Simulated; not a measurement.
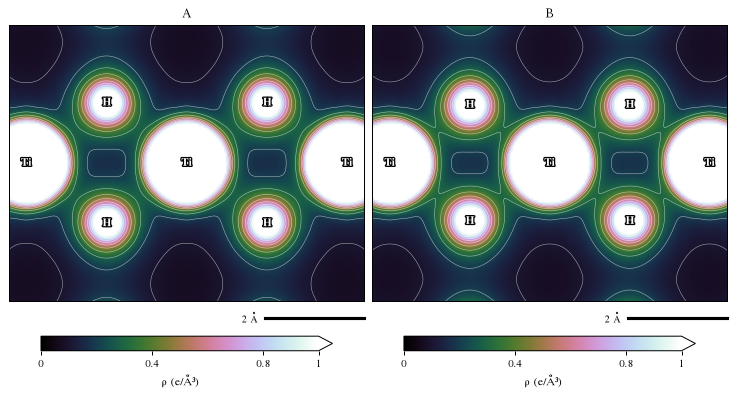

TiH2. The valence charge density (pseudo) of two cells that differ in size and shape, on the (110) plane of each (indices in the axes of the calculation cell), at one length scale and on one colour scale; one has 8.2 and the other 8.5 Å³ an atom.

Space group I4/mmm; computed without spin polarisation.

All numbers below come from DFT PBEsol, scalar-relativistic, plane waves, PAW.

The density is the valence pseudo-density of a PAW calculation; it isn't the true density close to the nuclei.

The larger cell:

```yaml
crystal:
  lattice:
    - [-1.72422, 1.72422, 2.13350]
    - [1.72422, -1.72422, 2.13350]
    - [1.72422, 1.72422, -2.13350]
  atoms:
    - { symbol: Ti, position: [0.00000, 0.00000, 0.00000] }
    - { symbol: H, position: [0.75000, 0.25000, 0.50000] }
    - { symbol: H, position: [0.25000, 0.75000, 0.50000] }
```

The smaller cell: a = 3.231 Å, b = 3.231 Å, c = 3.231 Å, α = 118.15°, β = 118.15°, γ = 93.24°.

Question: Which is the denser cell? Describe the effect of the change.

Answer: Panel B is the smaller cell, by 4 % in volume. From the larger cell to the smaller, Ti–H goes from 2.03 to 2.00 Å, and the density at its midpoint from 0.35 to 0.38 e/Å³; the pressure goes from −21 to −17 GPa.

Cost: two timed runs behind this (PBEsol single point; inputs of 3 atoms) needed 14 s of wall time each, on one thread of Arm Neoverse V1. Launch command: `dft run input.yaml --threads 1 --pin off --max-ram 2560MiB --backend cpu --events-out ev --progress --plain --runs-dir out`. The hosts were shared, and the program was a development build.
